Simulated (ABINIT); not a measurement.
# InTe (Pm-3m) in ABINIT: notebook

Aim: see how the results for InTe move with the level of theory and the settings. Levels: PBE, LDA. Tasks: single point.

All numbers are computed with ABINIT 10.8.3 (patched build); they aren't measurements. Logs are shortened: lines on timing, memory, paths and dates and some standing lists are left out, and cuts for length are marked. The log counts tension as positive stress, the text compression.

## 1. The crystal as given

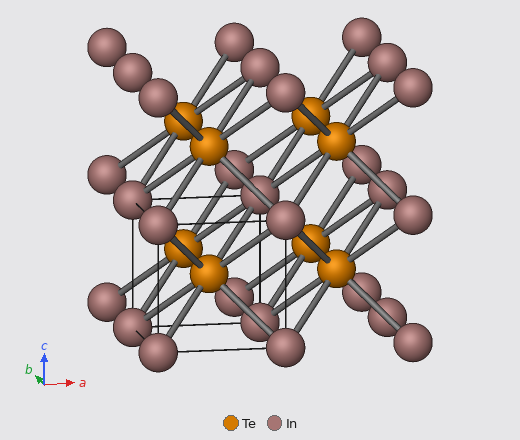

The structure, seen slightly off an axis (tellurium orange, indium brown).

The cell comes from a database or a generator and needn't be the stable form of this composition.

## 2. Single point, PBE

run.abi

```
# Pseudopotentials
pp_dirpath "./"
pseudos "Te.GGA_PBE-JTH.xml, In.GGA_PBE-JTH.xml"

# Structure
acell 3*1.0
rprim
     7.3365895583     0.0000000000     0.0000000000
     0.0000000000     7.3365895583     0.0000000000
     0.0000000000     0.0000000000     7.3365895583
ntypat 2
znucl 52 49
natom 2
typat 1 2
xred
     0.5000000000     0.5000000000     0.5000000000
     0.0000000000     0.0000000000     0.0000000000

# Plane-wave basis
ecut 26.0
pawecutdg 48.0
pawxcdev 0

# k points
kptopt 1
ngkpt 7 7 7
nshiftk 1
shiftk 0.0 0.0 0.0

# Exchange and correlation
ixc 11

# Bands and occupations
nband 14
occopt 3
tsmear 0.05 eV

# SCF cycle
nstep 100
tolvrs 1.0e-9

# Output
iomode 3
prtwf 0
prteig 0
prtebands 0
enunit 1
prtden 1
prtvha 1
prtvclmb 1
prtpot 1
```

Potentials or basis: JTH PAW PBE v2.0.

Command:

```console
$ abinit run.abi > log 2>&1
```

run.abo:

```text
.Version 10.8.3 of ABINIT
 Symmetries : space group Pm -3 m (#221); Bravais cP (primitive cubic)
================================================================================
 Values of the parameters that define the memory need of the present run
     intxc =       0    ionmov =       0      iscf =      17    lmnmax =      18
     lnmax =       6     mgfft =      36  mpssoang =       3    mqgrid =    3001
     natom =       2  nloc_mem =       2    nspden =       1   nspinor =       1
    nsppol =       1      nsym =      48    n1xccc =       1    ntypat =       2
    occopt =       3   xclevel =       2
       mpw =        2511          nfft =       46656          nkpt =          20
 PAW method is used; the additional fine FFT grid is defined by:
   mgfftf=        48    nfftf =    110592
================================================================================
================================================================================

--------------------------------------------------------------------------------
------------- Echo of variables that govern the present computation ------------
--------------------------------------------------------------------------------
 -outvars: echo values of preprocessed input variables --------
            acell      1.0000000000E+00  1.0000000000E+00  1.0000000000E+00 Bohr
              amu      1.27600000E+02  1.14820000E+02
             ecut      2.60000000E+01 Hartree
           enunit           1
              ixc          11
         kptrlatt        7    0    0      0    7    0      0    0    7
          kptrlen      5.13561269E+01
            natom           2
            nband          14
            ngfft          36      36      36
          ngfftdg          48      48      48
             nkpt          20
            nstep         100
             nsym          48
           ntypat           2
           occopt           3
        pawecutdg      4.80000000E+01 Hartree
         pawxcdev           0
        prtebands           0
           prteig           0
           prtpot           1
         prtvclmb           1
           prtvha           1
            prtwf           0
            rprim      7.3365895583E+00  0.0000000000E+00  0.0000000000E+00
                       0.0000000000E+00  7.3365895583E+00  0.0000000000E+00
                       0.0000000000E+00  0.0000000000E+00  7.3365895583E+00
          spgroup         221
           tolvrs      1.00000000E-09
           tsmear      1.83746611E-03 Hartree
            typat      1  2
           useylm           1
           xangst      1.9411779987E+00  1.9411779987E+00  1.9411779987E+00
                       0.0000000000E+00  0.0000000000E+00  0.0000000000E+00
            xcart      3.6682947792E+00  3.6682947792E+00  3.6682947792E+00
                       0.0000000000E+00  0.0000000000E+00  0.0000000000E+00
             xred      5.0000000000E-01  5.0000000000E-01  5.0000000000E-01
                       0.0000000000E+00  0.0000000000E+00  0.0000000000E+00
            znucl       52.00000   49.00000

================================================================================

 chkinp: Checking input parameters for consistency.

================================================================================
== DATASET  1 ==================================================================

--- !DatasetInfo
iteration_state: {dtset: 1, }
dimensions: {natom: 2, nkpt: 20, mband: 14, nsppol: 1, nspinor: 1, nspden: 1, mpw: 2511, }
cutoff_energies: {ecut:  26.0, pawecutdg:  48.0, }
electrons: {nelect:   1.90000000E+01, charge:   0.00000000E+00, occopt:   3.00000000E+00, tsmear:   1.83746611E-03, }
meta: {optdriver: 0, ionmov: 0, optcell: 0, iscf: 17, paral_kgb: 0, }
...

 Exchange-correlation functional for the present dataset will be:
  GGA: Perdew-Burke-Ernzerhof functional - ixc=11
  J.P.Perdew, K.Burke, M.Ernzerhof, PRL 77, 3865 (1996)

 Real(R)+Recip(G) space primitive vectors, cartesian coordinates (Bohr,Bohr^-1):
 R(1)=  7.3365896  0.0000000  0.0000000  G(1)=  0.1363031  0.0000000  0.0000000
 R(2)=  0.0000000  7.3365896  0.0000000  G(2)=  0.0000000  0.1363031  0.0000000
 R(3)=  0.0000000  0.0000000  7.3365896  G(3)=  0.0000000  0.0000000  0.1363031
 Unit cell volume ucvol=  3.9489594E+02 bohr^3
 Angles (23,13,12)=  9.00000000E+01  9.00000000E+01  9.00000000E+01 degrees

 Coarse grid specifications (used for wave-functions):

 getcut: wavevector=  0.0000  0.0000  0.0000  ngfft=  36  36  36
         ecut(hartree)=     26.000   => boxcut(ratio)=   2.13775

 Fine grid specifications (used for densities):

 getcut: wavevector=  0.0000  0.0000  0.0000  ngfft=  48  48  48
         ecut(hartree)=     48.000   => boxcut(ratio)=   2.09779

--- Pseudopotential description ------------------------------------------------
- pspini: atom type   1  psp file is ./Te.GGA_PBE-JTH.xml
 Pseudopotential format is: paw10
 basis_size (lnmax)=  4 (lmn_size=  8), orbitals=   0   0   1   1
 Spheres core radius: rc_sph= 2.31107438
 Shapefunction is SIN type: shapef(r)=[sin(pi*r/rshp)/(pi*r/rshp)]**2
 Radius for shape functions =  2.10488624
 Compensation charge density is not taken into account in XC energy/potential

- pspini: atom type   2  psp file is ./In.GGA_PBE-JTH.xml
 Pseudopotential format is: paw10
 basis_size (lnmax)=  6 (lmn_size= 18), orbitals=   0   0   1   1   2   2
 Spheres core radius: rc_sph= 2.50644782
 Shapefunction is BESSEL type: shapef(r,l)=aa(1,l)*jl(q(1,l)*r)+aa(2,l)*jl(q(2,l)*r)
 Radius for shape functions =  1.40569481
 Compensation charge density is not taken into account in XC energy/potential

   2.58042277E+03                                ecore*ucvol(ha*bohr**3)
--------------------------------------------------------------------------------

[... 7 lines left out ...]

     iter   Etot(hartree)      deltaE(h)  residm     nres2
 ETOT  1  -66.302201993671    -6.630E+01 2.133E-01 9.626E-01
 ETOT  2  -66.366395545164    -6.419E-02 9.391E-03 3.646E-01
 ETOT  3  -66.366260814636     1.347E-04 1.476E-03 1.001E-01
 ETOT  4  -66.366229474735     3.134E-05 1.027E-03 1.814E-03
 ETOT  5  -66.366234252124    -4.777E-06 6.534E-04 3.410E-05
 ETOT  6  -66.366234479132    -2.270E-07 6.731E-04 2.331E-06
 ETOT  7  -66.366234485283    -6.151E-09 2.888E-04 4.884E-07
 ETOT  8  -66.366234486106    -8.233E-10 3.554E-04 1.240E-08
 ETOT  9  -66.366234486132    -2.532E-11 1.188E-04 8.585E-10

 At SCF step    9       nres2   =  8.59E-10 < tolvrs=  1.00E-09 =>converged.

 Cartesian components of stress tensor (hartree/bohr^3)
  sigma(1 1)=  7.51095888E-06  sigma(3 2)=  0.00000000E+00
  sigma(2 2)=  7.51095888E-06  sigma(3 1)=  0.00000000E+00
  sigma(3 3)=  7.51095888E-06  sigma(2 1)=  0.00000000E+00

--- !ResultsGS
iteration_state: {dtset: 1, }
comment   : Summary of ground state results
lattice_vectors:
- [  7.3365896,   0.0000000,   0.0000000, ]
- [  0.0000000,   7.3365896,   0.0000000, ]
- [  0.0000000,   0.0000000,   7.3365896, ]
lattice_lengths: [   7.33659,    7.33659,    7.33659, ]
lattice_angles: [ 90.000,  90.000,  90.000, ] # degrees, (23, 13, 12)
lattice_volume:   3.9489594E+02
convergence: {deltae: -2.532E-11, res2:  8.585E-10, residm:  1.188E-04, diffor: null, }
etotal    :  -6.63662345E+01
entropy   :   0.00000000E+00
fermie    :  -5.57834208E-02
cartesian_stress_tensor: # hartree/bohr^3
- [  7.51095888E-06,   0.00000000E+00,   0.00000000E+00, ]
- [  0.00000000E+00,   7.51095888E-06,   0.00000000E+00, ]
- [  0.00000000E+00,   0.00000000E+00,   7.51095888E-06, ]
pressure_GPa:  -2.2098E-01
xred      :
- [  5.0000E-01,   5.0000E-01,   5.0000E-01, Te]
- [  0.0000E+00,   0.0000E+00,   0.0000E+00, In]
cartesian_forces: # hartree/bohr
- [ -0.00000000E+00,  -0.00000000E+00,  -0.00000000E+00, ]
[... 5 lines left out ...]
 ------------------------------------------------
 Atom  Sphere_radius  Integrated_density
    1        2.31107          3.06697867
    2        2.50645         11.00647528

================================================================================

 ----iterations are completed or convergence reached----

 Mean square residual over all n,k,spin=   44.745E-08; max=  11.875E-05
 reduced coordinates (array xred) for    2 atoms
       0.500000000000      0.500000000000      0.500000000000
       0.000000000000      0.000000000000      0.000000000000
 rms dE/dt=  0.0000E+00; max dE/dt=  0.0000E+00; dE/dt below (all hartree)
    1       0.000000000000      0.000000000000      0.000000000000
    2       0.000000000000      0.000000000000      0.000000000000

 cartesian coordinates (angstrom) at end:
    1      1.94117799868372     1.94117799868372     1.94117799868372
    2      0.00000000000000     0.00000000000000     0.00000000000000

 cartesian forces (hartree/bohr) at end:
[... 6 lines left out ...]
    2     -0.00000000000000    -0.00000000000000    -0.00000000000000
 frms,max,avg= 0.0000000E+00 0.0000000E+00   0.000E+00  0.000E+00  0.000E+00 e/A
 length scales=  1.000000000000  1.000000000000  1.000000000000 bohr
              =  0.529177210544  0.529177210544  0.529177210544 angstroms
 Fermi (or HOMO) energy (eV) =  -1.51794   Average Vxc (eV)=  -9.83956
 Eigenvalues (   eV  ) for nkpt=  20  k points:
 kpt#   1, nband= 14, wtk=  0.00292, kpt=  0.0000  0.0000  0.0000 (reduced coord)
 -16.04113  -16.04113  -15.94823  -15.94823  -15.94823  -13.61633   -4.84419   -2.85312
  -2.85312   -2.85312    2.63646    2.63646    5.61234    5.61234
 prteigrs : prtvol=0 or 1, do not print more k-points.

--- !EnergyTerms
iteration_state     : {dtset: 1, }
comment             : Components of total free energy in Hartree
kinetic             :  1.63953229130170E+01
hartree             :  2.27867933724940E+01
xc                  : -1.16043810930776E+01
Ewald energy        : -4.81659760984148E+01
psp_core            :  6.53443730630448E+00
local_psp           : -6.21149822304246E+01
PAW spherical_terms :  9.80320418927103E+00
internal            : -6.63655816408305E+01
'-kT*entropy'       : -6.62383712572739E-04
total_energy        : -6.63662440245431E+01
total_energy_eV     : -1.80591749984687E+03
...

--- !EnergyTermsDC
iteration_state     : {dtset: 1, }
comment             : '"Double-counting" decomposition of free energy'
band_energy         : -7.91617311578700E+00
Ewald energy        : -4.81659760984148E+01
psp_core            :  6.53443730630448E+00
xc_dc               : -2.66902513165187E+01
PAW spherical_terms :  9.87239112199694E+00
internal            : -6.63655721024191E+01
'-kT*entropy'       : -6.62383712572739E-04
total_energy_dc     : -6.63662344861317E+01
total_energy_dc_eV  : -1.80591724029347E+03
...

--- !EnergyTermsWithPAWCore
iteration_state     : {dtset: 1, }
comment             : 'Components of total free energy, including PAW core contributions'
Total energy        : -1.26763251628689E+04
Total energy DC     : -1.26763251533305E+04
Total energy (eV)   : -3.44940380186473E+05
Total energy DC (eV): -3.44940379926919E+05
...

 Cartesian components of stress tensor (hartree/bohr^3)
  sigma(1 1)=  7.51095888E-06  sigma(3 2)=  0.00000000E+00
  sigma(2 2)=  7.51095888E-06  sigma(3 1)=  0.00000000E+00
  sigma(3 3)=  7.51095888E-06  sigma(2 1)=  0.00000000E+00

-Cartesian components of stress tensor (GPa)         [Pressure= -2.2098E-01 GPa]
- sigma(1 1)=  2.20980040E-01  sigma(3 2)=  0.00000000E+00
- sigma(2 2)=  2.20980040E-01  sigma(3 1)=  0.00000000E+00
- sigma(3 3)=  2.20980040E-01  sigma(2 1)=  0.00000000E+00

== END DATASET(S) ==============================================================
================================================================================

 -outvars: echo values of variables after computation  --------
            acell      1.0000000000E+00  1.0000000000E+00  1.0000000000E+00 Bohr
           etotal     -6.6366234486E+01
            fcart     -0.0000000000E+00 -0.0000000000E+00 -0.0000000000E+00
                      -0.0000000000E+00 -0.0000000000E+00 -0.0000000000E+00
            rprim      7.3365895583E+00  0.0000000000E+00  0.0000000000E+00
                       0.0000000000E+00  7.3365895583E+00  0.0000000000E+00
                       0.0000000000E+00  0.0000000000E+00  7.3365895583E+00
           strten      7.5109588839E-06  7.5109588840E-06  7.5109588840E-06
                       0.0000000000E+00  0.0000000000E+00  0.0000000000E+00
           xangst      1.9411779987E+00  1.9411779987E+00  1.9411779987E+00
                       0.0000000000E+00  0.0000000000E+00  0.0000000000E+00
             xred      5.0000000000E-01  5.0000000000E-01  5.0000000000E-01
                       0.0000000000E+00  0.0000000000E+00  0.0000000000E+00
 Calculation completed.
```

Wall time 30 s (1 thread of Arm Neoverse N1, shared host); peak memory 0.13 GiB.

What came out:

| Property | Result |
| --- | --- |
| Free energy | -1805.9172 eV |
| Pressure | -0.2 GPa |
| Band gap on the k mesh | none (metal or under the smearing width) |
| Valence electrons inside the program's atomic spheres | Te 3.07; In 11.01 |

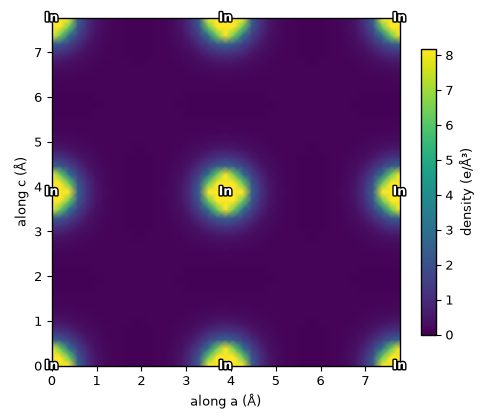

Electron density as the program wrote it (valence pseudo-density with compensation charges) in the ac plane at y = 0.000 (fractional), which holds In.

The run has no spin-orbit coupling, so splittings on Te are missing.

(Part 1 of 2 ends here.)
